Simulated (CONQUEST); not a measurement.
# Cu2Se: band-structure run

- system: Cu2Se (6 atoms in the cell)
- method: Kohn-Sham DFT of a periodic cell, BP86, PseudoDojo NC LDA, spin-polarised (CONQUEST 1.3)

The structure derives from an entry of the Crystallography Open Database.

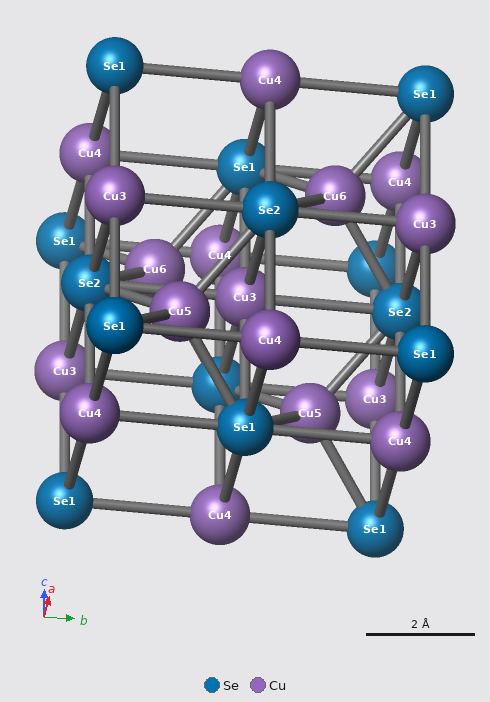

**Figure 1.** The input geometry (ball-and-stick view of the cell 2 times as large as that of the calculation, set on its symmetry axes, seen at an oblique angle; atoms are numbered from 1 in the order of the input).

**The input**
```
IO.Title Cu2Se
IO.Coordinates coords.dat
IO.FractionalAtomicCoords T
IO.Iprint 2
IO.Iprint_init 1
General.NumberOfSpecies 2
General.PseudopotentialType hamann
General.FunctionalType -106132
General.DifferentFunctional T
AtomMove.TypeOfRun static
AtomMove.FullStress T
Grid.GridCutoff 100
DM.SolutionMethod diagon
Diag.MPMesh F
Diag.kT 0.00367493
minE.SCTolerance 1e-6
SC.MaxIters 100
Spin.SpinPolarised T
Spin.FixSpin T
SC.LinearMixingFactor 0.3
SC.MaxPulay 8
Spin.Magn 0
minE.SelfConsistent F
General.LoadRho T
Diag.KspaceLines T
Diag.NumKptLines 9
Diag.NumKpts 8
IO.writeDOS T
%block ChemicalSpeciesLabel
1 78.960 Se
2 63.550 Cu
%endblock
%block Diag.KpointLines
0.000000 0.000000 0.000000
0.000000 0.500000 0.000000
0.000000 0.500000 0.000000
0.500000 0.500000 0.000000
0.500000 0.500000 0.000000
0.000000 0.000000 0.000000
0.000000 0.000000 0.000000
0.000000 0.000000 0.500000
0.000000 0.000000 0.500000
0.000000 0.500000 0.500000
0.000000 0.500000 0.500000
0.500000 0.500000 0.500000
0.500000 0.500000 0.500000
0.000000 0.000000 0.500000
0.000000 0.500000 0.000000
0.000000 0.500000 0.500000
0.500000 0.500000 0.000000
0.500000 0.500000 0.500000
%endblock
```

Run as:
```bash
Conquest (self-consistent run, then this one in the same folder)
```

**The program's output**
```
Simulation cell dimensions:     7.8036 a0 x     7.8036 a0 x    11.0360 a0

      Atomic coordinates (a0)
         Atom         X         Y         Z  Species
            1    0.0000    0.0000    0.0000        1
            2    3.9018    3.9018    5.5180        1
            3    0.0000    0.0000    5.5180        2
            4    3.9018    3.9018    0.0000        2
            5    0.0000    3.9018    2.7590        2
            6    3.9018    0.0000    8.2770        2
    Using
        This calculation includes non-local pseudopotentials,
         with a maximum core radius of      7.03180871

    Job title: Cu2Se
    Job to be run: static calculation

    Ground state search:
      Support functions represented with PAO basis
      1:1 PAO to SF mapping
      Spin-polarised electrons; population difference fixed at   0.000000
      Solving for the K matrix using diagonalisation
      Using Fermi-Dirac smearing

    Integration grid size:     36 x   36 x   60

    Integration grid spacing:  0.217 a0 x 0.217 a0 x 0.184 a0

    Number of species:  2
    --------------------------------------------------------
    |   #  mass (au)  Charge (e)  SF Rad (a0)  NSF  Label  |
    --------------------------------------------------------
    |   1     78.960      16.000        6.720   14  Se     |
    |   2     63.550      19.000        7.370   13  Cu     |
    --------------------------------------------------------

    LibXC version:  6. 2. 2
    Using the GGA functional Becke 88
    Using the GGA functional Perdew 86

           radial cut-off to be used is taken to be max PAO cut-off radius for this species:    6.366323

           greatest ang. mom. for making density from PAOs:  2

           radial cut-off to be used is taken to be max PAO cut-off radius for this species:    7.031809

           greatest ang. mom. for making density from PAOs:  2
    Minimum blocs/proc is     1215. Maximum blocs/proc is     1215
    set_atom_dens: In set_atomic_density, electrons (spin=1):      54.000000000000
    set_atom_dens: In set_atomic_density, electrons (spin=2):      54.000000000000
 matrix_size & matrix_size_padH =           80          80

    Screened ion int: energy:    -840.509922748787 Ha

          Harris-Foulkes Energy            :     -1002.702904977502044 Ha
          GroundState Energy (E-(1/2)TS)   :     -1002.704158247440546 Ha
          Free Energy (E-TS)               :     -1002.705411517379048 Ha
          DFT Total Energy                 :     -1003.100551406907698 Ha
          Total number of electrons        :       108.000065204896501
          Number of electrons spin up      :        54.000032602448250
          Number of electrons spin down    :        54.000032602448250
          Spin polarisation (NeUP - NeDN)  :         0.000000000000000
      | Number of electrons (u/d)=        54.000033       54.000033
      |* band energy as 2Tr[K.H] =      -156.154948830063233 Ha
      |  screened ion-ion energy =      -840.509922748786948 Ha
      |  Ha correction           =         5.588033178813578 Ha
      |  XC correction           =       -11.626066577465430 Ha
      | GS Energy as E-(1/2)TS   =     -1002.704158247440546 Ha
      | Free Energy as E-TS      =     -1002.705411517379048 Ha
      |* Harris-Foulkes energy   =     -1002.702904977502044 Ha
      |* DFT total energy        =     -1003.100551406907698 Ha
      |  estimated accuracy      =         0.397646429405654 Ha
    get_E_and_F: Change in energy during last step of electronic optimisation:  0.00000E+00

    BIBLIOGRAPHY: Please consider citing the following references in the conquest.bib file

    CONQUEST:         Bowler2002pt, Miyazaki2004, Nakata2020
    Basis:            Bowler2019
    DM:               Bowler:2006xr
    Pseudopotentials: Hamann2013, Bowler2019
    XC references from LibXC:

    Warnings written to file Conquest_warnings; please check
```

**File coords.dat**
```
    7.8036308384     0.0000000000     0.0000000000
    0.0000000000     7.8036308384     0.0000000000
    0.0000000000     0.0000000000    11.0360005678
6
  0.0000000000   0.0000000000   0.0000000000 1 T T T
  0.5000000000   0.5000000000   0.5000000000 1 T T T
  0.0000000000   0.0000000000   0.5000000000 2 T T T
  0.5000000000   0.5000000000   0.0000000000 2 T T T
  0.0000000000   0.5000000000   0.2500000000 2 T T T
  0.5000000000   0.0000000000   0.7500000000 2 T T T
```

**Key numbers**

| quantity | value |
| --- | --- |
| outcome | converged |
| space group (tolerance 0.01 Å) | F-43m (216) |
| electrons treated | 108 |
| Fermi energy of the self-consistent step | −4.467 eV |
| gap on the band path | 0.00 eV |
| net moment of the cell | 0.00 μB |
| hardware | 1 thread of Intel Xeon (Granite Rapids), 64 GiB of memory available, shared host |
| wall time | 7.7 s |
| peak memory | 0.49 GiB |

**Notes**

Further notes kept with the run: read_and_write: Functional in input file differs to pseudopotential but proceeding: -106132 -1012. Points of doubt noted for this run: potential of other functional; small atomic basis.
